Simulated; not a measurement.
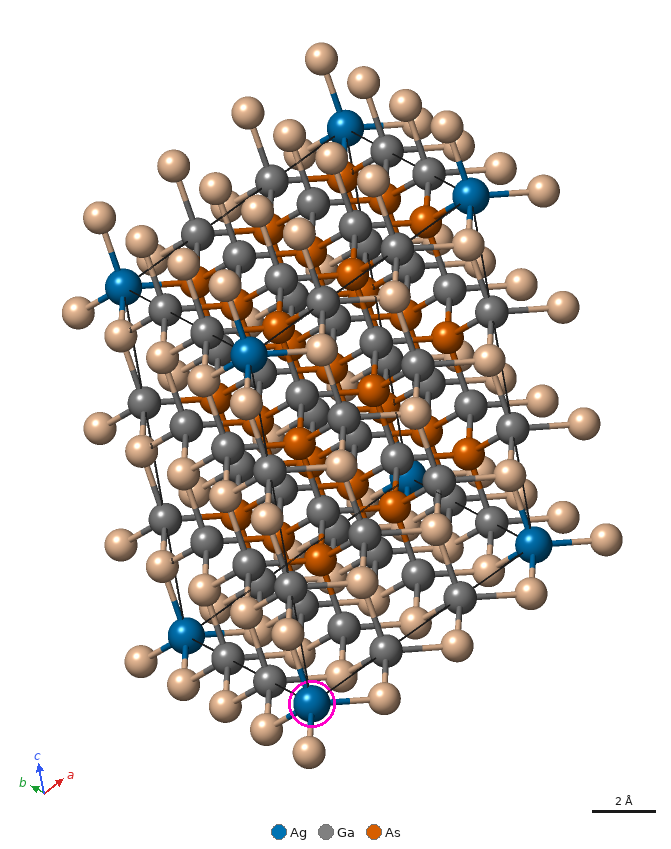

This ball-and-stick model is shown slightly off an axis. Thin lines show the simulation cell, with boundary atoms drawn in all their periodic places. Outside the box, the atoms bonded to those within are drawn, in fainter colours.

Cell: a = 11.89 Å, b = 11.89 Å, c = 11.89 Å, α = 60.00°, β = 60.00°, γ = 60.00°.

The bonds drawn are Ag–As up to 3.11 Å, As–Ga up to 3.06 Å (cut-off distances).

The composition is Ga26AgAs27.

To which atoms is each Ga bonded?

Each Ga has four As in a tetrahedral arrangement at about 2.4 Å.

What element is marked by the ring, and how is it coordinated?

It is the only silver atom in the cell, bonded to four As in a tetrahedral arrangement at about 2.5 Å.

Does the bonding give isolated units, chains, sheets or a framework?

The bonds build a three-dimensional framework.

The initial geometry was a structure listed in the Materials Project, repeated into a supercell with a point defect put in. The atoms were relaxed in a fixed cell with DFT LDA, scalar-relativistic, plane waves, PAW.

Time and hardware: the LDA relaxation behind this (54 atoms in its input) took 2.8 min (wall time) on 8 threads of AMD EPYC 9R45 (Zen 5), with a peak memory of 17 GiB. The command was `dft run input.yaml --threads 8 --pin off --max-ram 20480MiB --backend cpu --events-out ev --progress --plain --runs-dir out`. The host was shared, and the program was a development build.
